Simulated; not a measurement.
**FeO: 6 runs along one coordinate**

System: FeO (R-3m, 2 atoms in the cell).
Method: Kohn-Sham DFT of a periodic cell, PBEsol, built-in PAW, spin-polarised.

The 6 runs differ only in the geometry, by an even scaling of the cell at fixed fractional positions. The structure derives from an entry of the Crystallography Open Database.

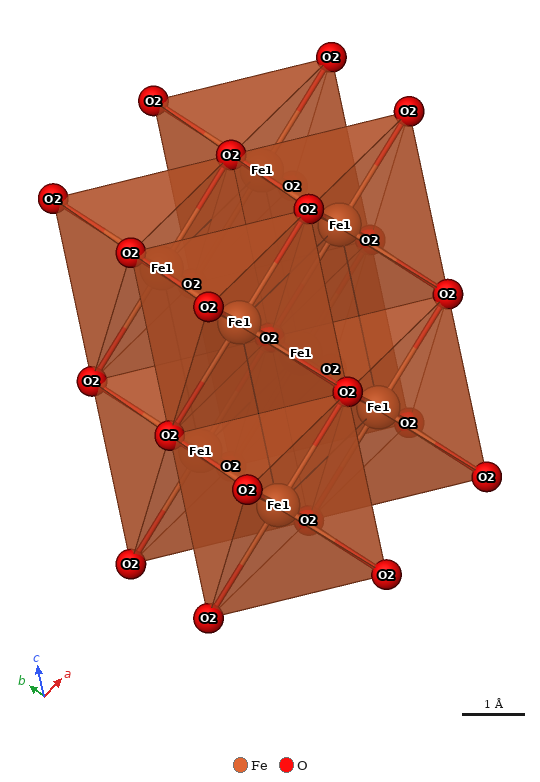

Figure 1. The structure of run 4 (polyhedral view of the reduced cell, seen slightly off an axis; polyhedra are completed across the faces of the cell; atoms are numbered from 1 in the order of the input).

## Input of run 4
```yaml
crystal:
  lattice:
    - [1.528879612, 0.8826990556, 2.5362637132]
    - [-1.528879612, 0.8826990556, 2.5362637132]
    - [0.0, -1.7653981111, 2.5362637132]
  atoms:
    - { symbol: Fe, position: [0.0, 0.0, 0.0], spin: 3.0 }
    - { symbol: O, position: [0.5, 0.5, 0.5] }
hamiltonian:
  xc: pbesol
  pseudopotentials: { kind: paw }
magnetization:
  spin_polarized: true
kpoints:
  mp_grid: { grid: [11, 11, 11] }
scf:
  occupations: { method: fermi_dirac, width: 0.05 }
output:
  forces: true
  stress: true
  eigenvalues: true
```

Command:
```bash
dft run input.yaml --threads 2 --pin off --max-ram 5632MiB --backend cpu --events-out ev --progress --plain --runs-dir out
```

Run 2 differs from it as follows:
```diff
-    - [1.528879612, 0.8826990556, 2.5362637132]
-    - [-1.528879612, 0.8826990556, 2.5362637132]
-    - [0.0, -1.7653981111, 2.5362637132]
+    - [1.4982937792, 0.8650403168, 2.4855247686]
+    - [-1.4982937792, 0.8650403168, 2.4855247686]
+    - [0.0, -1.7300806335, 2.4855247686]
```

## Results, with one run withheld

```tsv
run	volume per atom (Å³)	free energy per atom, from the lowest run given (meV)	pressure (GPa)
1	9.463	0.00	2.34
2	9.664	?	?
3	10.067	14.68	−9.45
4	10.268	28.54	−12.57
5	10.470	46.10	−15.34
6	10.671	66.98	−17.80
```

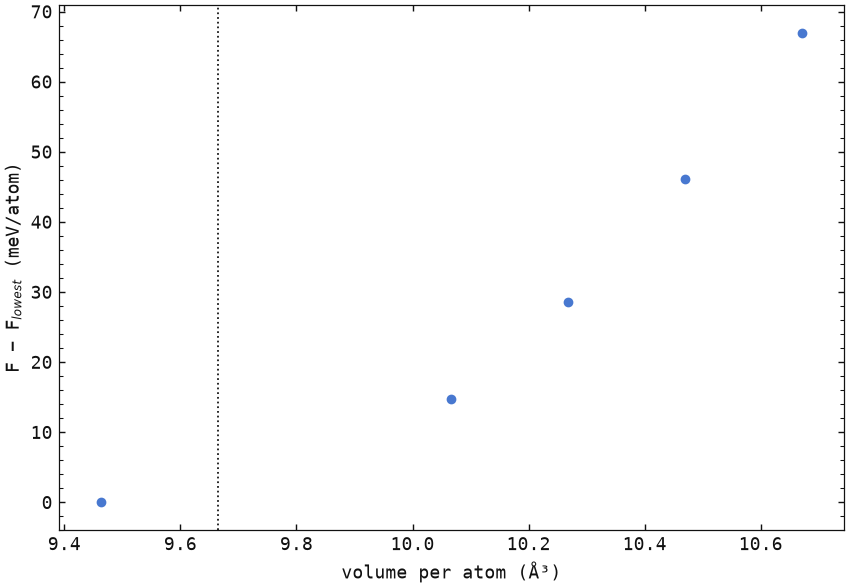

Figure 2. Free energy per atom of the runs given; the dotted line marks run 2.

Fit the runs given and predict run 2.

A cubic polynomial in V^(−2/3) (the Birch–Murnaghan form), fitted to the 5 runs given, misses them by at most 0.03 meV per atom. With x = V^(−2/3) − 0.21299 Å⁻², it reads F = 21.513 − 4971.9 x + 2.7644e+05 x² + 1.6245e+05 x³ (meV per atom). At run 2 it gives −0.09 meV per atom, and the run itself gives −0.13. The slope of the fit gives a pressure −dF/dV of −2.05 GPa there, and the run prints −2.04 GPa. The fit has its minimum at 9.566 Å³ per atom, where V d²F/dV² gives 206 GPa. Cell shape and fractional positions are held, so this is the stiffness under even scaling; the relaxed bulk modulus wasn't computed.

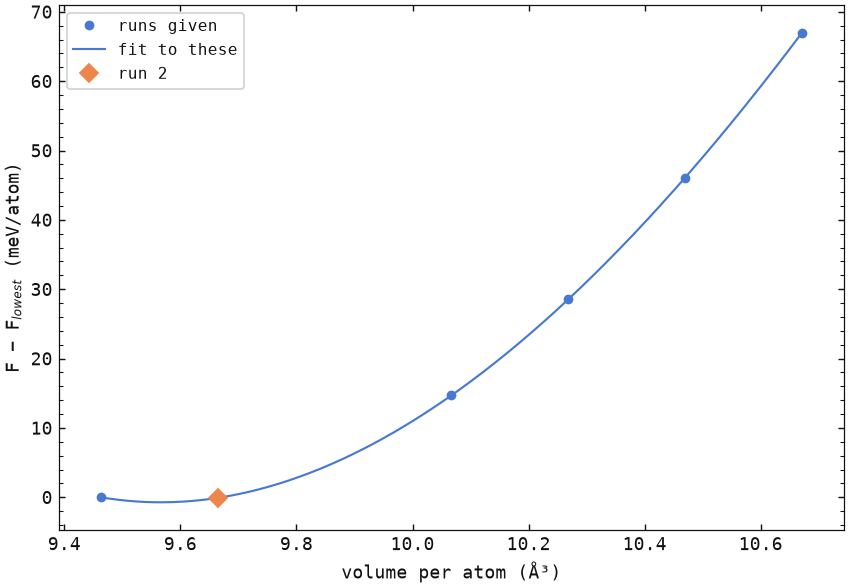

Figure 3. The fit and the withheld run.

## Output, shortened to warnings, some set-up lines, iterations and results (run 2)
```
Basis set: ecut = 420 eV, 345 PW (Γ), exchange–correlation on 48×48×48 points (8 copies of the dense FFT grid, shifted against one another)
Symmetry: 12 space group operations
k-points: 146 of 1331
Initial density: superposition of atomic densities (chi_scale 0.1, normalization cell, long waves kept (reshape's long-wave potential 0.00 eV rms))
[...]
SCF iter   1: F=—  HF=-5008.470092 eV  |F-HF|=—  |Δ(HF+E_count)|=         —  Δρ=1.35e-1 (↑1.35e-1 ↓6.78e-2)  dr2=3.28e0  dr2_m=1.08e0  M=3.669 μB ∫|m|=3.670 μB  β_m=0.30  …
SCF iter   2: F=—  HF=-5008.689312 eV  |F-HF|=—  |Δ(HF+E_count)|=   2.19e-1  Δρ=9.28e-2 (↑9.28e-2 ↓6.36e-2)  dr2=4.59e-1  dr2_m=9.93e-1  M=3.955 μB ∫|m|=3.956 μB  β_m=0.52  …
SCF iter   3: F=—  HF=-5008.864785 eV  |F-HF|=—  |Δ(HF+E_count)|=   1.75e-1  Δρ=3.15e-2 (↑3.14e-2 ↓3.15e-2)  dr2=5.46e-1  dr2_m=4.25e-2  M=3.909 μB ∫|m|=3.911 μB  β_m=0.52  …
SCF iter   4: F=—  HF=-5008.839135 eV  |F-HF|=—  |Δ(HF+E_count)|=   2.56e-2  Δρ=7.43e-3 (↑7.43e-3 ↓3.34e-3)  dr2=9.89e-3  dr2_m=1.41e-3  M=4.000 μB ∫|m|=4.007 μB  β_m=0.52  …
SCF iter   5: F=—  HF=-5008.841190 eV  |F-HF|=—  |Δ(HF+E_count)|=         —  Δρ=3.81e-3 (↑3.81e-3 ↓2.73e-3)  dr2=1.86e-3  dr2_m=6.27e-4  M=3.999 μB ∫|m|=4.007 μB  β_m=0.52  …
SCF iter   6: F=—  HF=-5008.842662 eV  |F-HF|=—  |Δ(HF+E_count)|=   1.47e-3  Δρ=1.39e-3 (↑1.39e-3 ↓9.58e-4)  dr2=1.08e-4  dr2_m=1.87e-4  M=4.000 μB ∫|m|=4.008 μB  β_m=0.65  …
SCF iter   7: F=—  HF=-5008.843808 eV  |F-HF|=—  |Δ(HF+E_count)|=   1.15e-3  Δρ=1.41e-3 (↑1.38e-3 ↓1.41e-3)  dr2=9.01e-4  dr2_m=1.24e-5  M=4.000 μB ∫|m|=4.009 μB  β_m=0.64  …
SCF iter   8: F=—  HF=-5008.843831 eV  |F-HF|=—  |Δ(HF+E_count)|=   2.26e-5  Δρ=6.05e-4 (↑6.05e-4 ↓4.02e-4)  dr2=9.67e-5  dr2_m=6.03e-6  M=4.000 μB ∫|m|=4.009 μB  β_m=0.58  …
SCF iter   9: F=—  HF=-5008.843801 eV  |F-HF|=—  |Δ(HF+E_count)|=   2.95e-5  Δρ=1.55e-4 (↑1.55e-4 ↓6.40e-5)  dr2=1.90e-6  dr2_m=1.61e-6  M=4.000 μB ∫|m|=4.009 μB  β_m=0.62  …
SCF iter  10: F=—  HF=-5008.843800 eV  |F-HF|=—  |Δ(HF+E_count)|=   8.98e-7  Δρ=3.97e-5 (↑3.97e-5 ↓2.00e-5)  dr2=7.53e-8  dr2_m=1.48e-7  M=4.000 μB ∫|m|=4.009 μB  β_m=0.81  …
SCF iter  11: F=—  HF=-5008.843800 eV  |F-HF|=—  |Δ(HF+E_count)|=   5.63e-8  Δρ=4.14e-6 (↑4.14e-6 ↓1.96e-6)  dr2=1.67e-9  dr2_m=1.11e-9  M=4.000 μB ∫|m|=4.009 μB  β_m=0.88  …
SCF iter  12: F=-5008.843800 eV  HF=-5008.843800 eV  |F-HF|=1.82e-12  |Δ(HF+E_count)|=  2.31e-10  Δρ=3.71e-7 (↑1.91e-7 ↓3.71e-7)  dr2=7.37e-12  dr2_m=1.04e-11  M=4.000 μB …
SCF 1 converged in 12 iterations: F = -5008.843800 eV  dr2 = 7.37e-12
SCF converged after 12 iterations
Magnetization: 3.9996 μB (12.9998 up, 9.0002 down)
Absolute magnetization: 4.0091 μB (∫|ρ↑−ρ↓|, with the PAW one-centre terms)
Spin contamination: 0.0110 ħ² per cell (⟨S²⟩ above its minimum at these occupations)
Per-site moments (μB) at R_I (Å): [(3.4239067629947253, 0.8786963946799885), (0.3328707641922594, 0.8786963946799885)]
Free energy (F): -5008.843800 eV
Harris-Foulkes:  -5008.843800 eV  (|F-HF|=1.82e-12)
Internal energy: -5008.832945 eV  (E = F + TS)
E sigma→0 (E₀):  -5008.838372 eV
Entropy (-TS):   -0.010856 eV (-5.428 meV/atom)
Fermi energy:    15.168641 eV
--- Per-component energies (eV) ---
  E_band       = -254.843621
  E_kinetic    = 515.760264
  E_local      = -2550.148430  (includes V_loc(G=0)·N_el)
  E_nonlocal   = 280.720573
  E_hartree    = 1039.343103
  E_xc         = -186.425992
  E_vxc        = -240.285852  (∫ρ·V_xc dr)
  E_paw        = -1492.072055  (= ΣΔE_a)
  E_vpaw       = -339.579733  (= ΣTr[D̂ρ^β])
  E_aug_tail   = 0.003302  (compensation charges beyond the density's cutoff)
  E_ewald      = -2616.228201
  E_core_change = 0.214490  (= ΣΔE_core)
  E_smearing   = -0.010856  (= −TS)
  E_closure    = 0.000000  (closes the sum)
  Σ components = -5008.843800   (vs F -5008.843800, Δ=0.00e0)
--- Forces (eV/Å), atoms counted from 1 ---
  atom   1  Fe     0.00000000     0.00000000     0.00000000
  atom   2  O      0.00000000     0.00000000    -0.00000000
  max |Σ_I F_I| component: 7.74e-30 eV/Å
--- Stress (GPa, compression-positive) ---
       -1.754384       0.000000      -0.000000
        0.000000      -1.754384      -0.000000
       -0.000000      -0.000000      -2.623343
  P = ⅓ Tr σ = -2.0440 GPa (-20.440 kbar)
```

Time and hardware: 6 timed runs behind this (PBEsol single point; inputs of 2 atoms) took 10 to 11 s of wall time each (median 11 s), on 2 threads of Intel Xeon at 2.5 GHz (Skylake/Cascade Lake). The hosts were shared, so the times are rough. The program was a development build.
